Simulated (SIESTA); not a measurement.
**GaSb: 7 runs along one coordinate**

System: GaSb (I-4m2, 2 atoms in the cell).
Method: Kohn-Sham DFT of a periodic cell, PBEsol, PseudoDojo 0.4 standard, converted to PSML, no spin polarisation (SIESTA 5.4.2).

The 7 runs differ only in the geometry, by an even scaling of the cell at fixed fractional positions. The structure derives from a Materials Project entry.

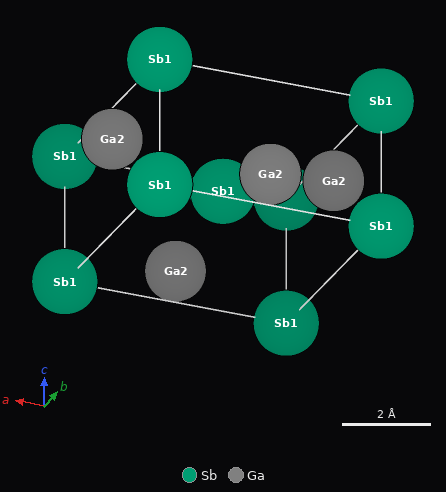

Figure 1. The structure of run 4 (spheres-only view of the cell 2 times as large as that of the calculation, set on its symmetry axes, seen at an oblique angle; atoms are numbered from 1 in the order of the input). An atom can appear more than once, as a periodic image.

### Input of run 4
```
SystemName                      GaSb
SystemLabel                     GaSb
NumberOfSpecies                 2
NumberOfAtoms                   2
%block ChemicalSpeciesLabel
  1  51 Sb
  2  31 Ga
%endblock ChemicalSpeciesLabel

LatticeConstant                 1.0 Ang
%block LatticeVectors
    -2.7534340000     2.7534340000     1.5907070000
     2.7534340000    -2.7534340000     1.5907070000
     2.7534340000     2.7534340000    -1.5907070000
%endblock LatticeVectors
AtomicCoordinatesFormat         Fractional
%block AtomicCoordinatesAndAtomicSpecies
     0.0000000000     0.0000000000     0.0000000000  1  Sb
     0.7500000000     0.2500000000     0.5000000000  2  Ga
%endblock AtomicCoordinatesAndAtomicSpecies

%block kgrid.MonkhorstPack
   10   0   0  0.0
    0  10   0  0.0
    0   0  10  0.0
%endblock kgrid.MonkhorstPack
XC.Functional                   GGA
XC.Authors                      PBEsol
PAO.BasisSize                   DZP
PAO.EnergyShift                 0.003 Ry
Mesh.Cutoff                     800 Ry
OccupationFunction              FD
ElectronicTemperature           0.05 eV
MaxSCFIterations                120
SCF.MustConverge                false
SCF.Mixer.Method                Pulay
SCF.Mixer.Weight                0.25
SCF.Mixer.History               8
SCF.DM.Tolerance                5.0e-05
SCF.H.Tolerance                 1.0e-03 eV
WriteForces                     true
Charge.Mulliken                 end
%block PAO.Basis
  Sb 4
  n=5 0 2
    5.972 0.000
  n=5 1 2
    7.842 0.000
  n=4 2 2
    3.490 0.000
  n=5 2 1
    7.842
  Ga 4
  n=4 0 2
    6.562 0.000
  n=4 1 2
    9.354 0.000
  n=3 2 2
    3.582 0.000
  n=4 2 1
    9.354
%endblock PAO.Basis
```

Command:
```bash
siesta GaSb.fdf > GaSb.out 2>&1
```

Run 3 differs from it as follows:
```diff
-    -2.7534340000     2.7534340000     1.5907070000
-     2.7534340000    -2.7534340000     1.5907070000
-     2.7534340000     2.7534340000    -1.5907070000
+    -2.7349540204     2.7349540204     1.5800307924
+     2.7349540204    -2.7349540204     1.5800307924
+     2.7349540204     2.7349540204    -1.5800307924
```

### Results, with one run withheld

```tsv
run	volume per atom (Å³)	free energy per atom, from the lowest run given (meV)	pressure (GPa)
1	22.672	1.21	1.12
2	23.155	0.00	−0.27
3	23.637	?	?
4	24.120	8.71	−2.48
5	24.602	17.63	−3.43
6	25.084	29.24	−4.25
7	25.567	43.03	−4.88
```

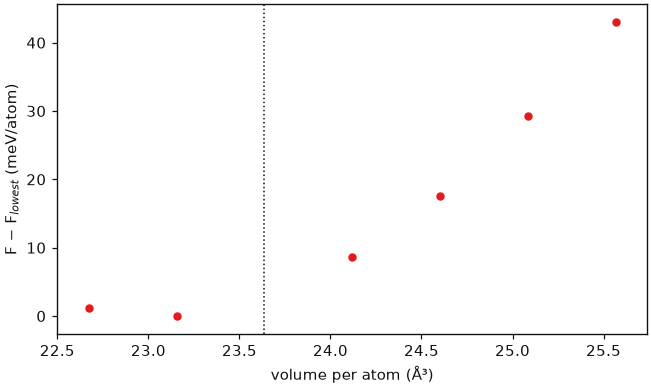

Figure 2. Free energy per atom of the runs given; the dotted line marks run 3.

What should run 3 give?

A cubic polynomial in V^(−2/3) (the Birch–Murnaghan form), fitted to the 6 runs given, misses them by at most 0.04 meV per atom. With x = V^(−2/3) − 0.11964 Å⁻², it reads F = 9.4095 − 4927.8 x + 6.2541e+05 x² + 3.7035e+06 x³ (meV per atom). At run 3 it gives 2.65 meV per atom, and the run itself gives 2.70. The slope of the fit gives a pressure −dF/dV of −1.47 GPa there, and the run prints −1.48 GPa. The fit has its minimum at 23.055 Å³ per atom, where V d²F/dV² gives 62.9 GPa. Cell shape and fractional positions are held, so this is the stiffness under even scaling; the relaxed bulk modulus wasn't computed.

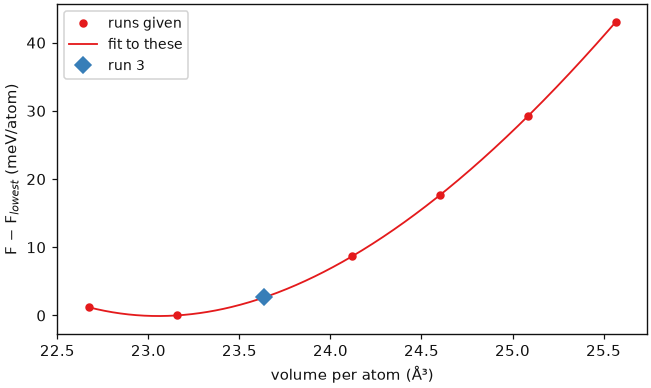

Figure 3. The fit and the withheld run.

### Some lines of the output (run 3)
```
[...]
outcell: Cell volume (Ang**3)        :     47.2744
stepf: Fermi-Dirac step function
siesta: Etot    =     -4547.204465
siesta: FreeEng =     -4547.209543
        iscf     Eharris(eV)        E_KS(eV)     FreeEng(eV)     dDmax    Ef(eV) dHmax(eV)
siesta: E_KS(eV) =            -4547.2993
siesta: E_KS - E_eggbox =     -4547.2993
siesta: Etot    =     -4547.299252
siesta: FreeEng =     -4547.304316
siesta:         Fermi =      -4.594329
siesta: Cell volume =         47.274354 Ang**3
    Orbital volume contribution        =           2.919642 eV
```

Notes: Points of doubt noted for this run: mulliken charges mean little with such far-reaching orbitals. With a small basis of atomic orbitals these values can differ much from converged plane-wave results.

Run times: 7 timed runs behind this (PBEsol single point; inputs of 2 atoms) took 3.1 to 3.8 min of wall time each (median 3.4 min), on one thread of Arm Neoverse V1. Launch command of the longest: `siesta < GaSb.fdf > GaSb.out 2>&1`. The hosts were shared with other jobs.
